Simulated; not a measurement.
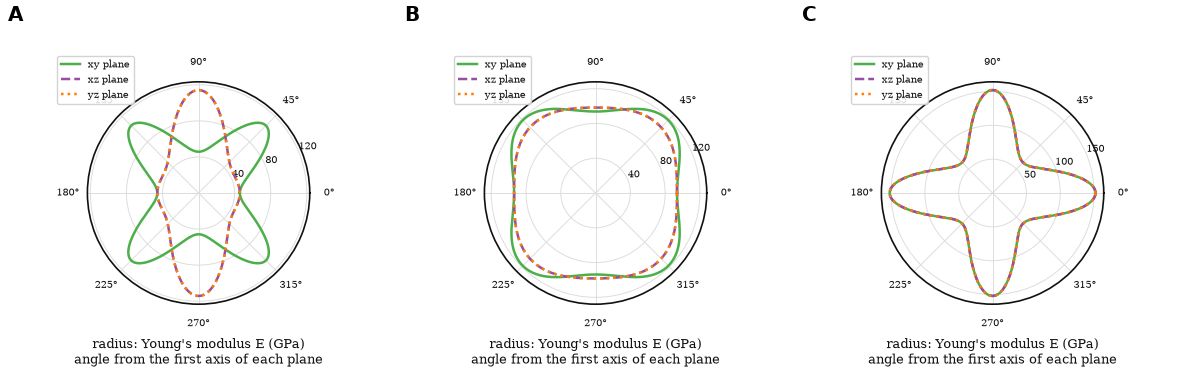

Each panel shows the Young's modulus as a function of direction in the xy, xz and yz planes for one of these solids: Ge, I4_1/amd (No. 141), 18.4 Å³/atom, ions relaxed; SnS, Fm-3m (No. 225), 23.6 Å³/atom, ions relaxed; SrSnP, P4/nmm (No. 129), 27.7 Å³/atom, ions relaxed.

How it was computed, with an electronic-structure code: elastic stress-strain coefficients at zero temperature from small strains of the given cell, Voigt order xx yy zz yz xz xy, Cartesian axes of the cell vectors; plane waves with PAW datasets, Γ-centred k mesh. Level: PBEsol, no spin polarisation.

### Which panel belongs to which solid?

A is SrSnP (E along x, y, z: 45.8, 45.8, 114 GPa); B is Ge (E along x, y, z: 93.7, 93.7, 98.3 GPa); C is SnS (E along x, y, z: 152, 152, 152 GPa).

For Ge, limits of the calculation: metal sensitive to the k mesh.

For SnS, limits of the calculation: a crossing between the sampled k points may be missed.

For SrSnP, limits of the calculation: metal sensitive to the k mesh.

Time and hardware: 3 timed runs behind this (PBEsol elastic-constant; inputs of 2 to 6 atoms) took 10 s to 15 min of wall time each, on 1 to 2 threads of Arm Neoverse V2. The hosts were shared, and the program was a development build.
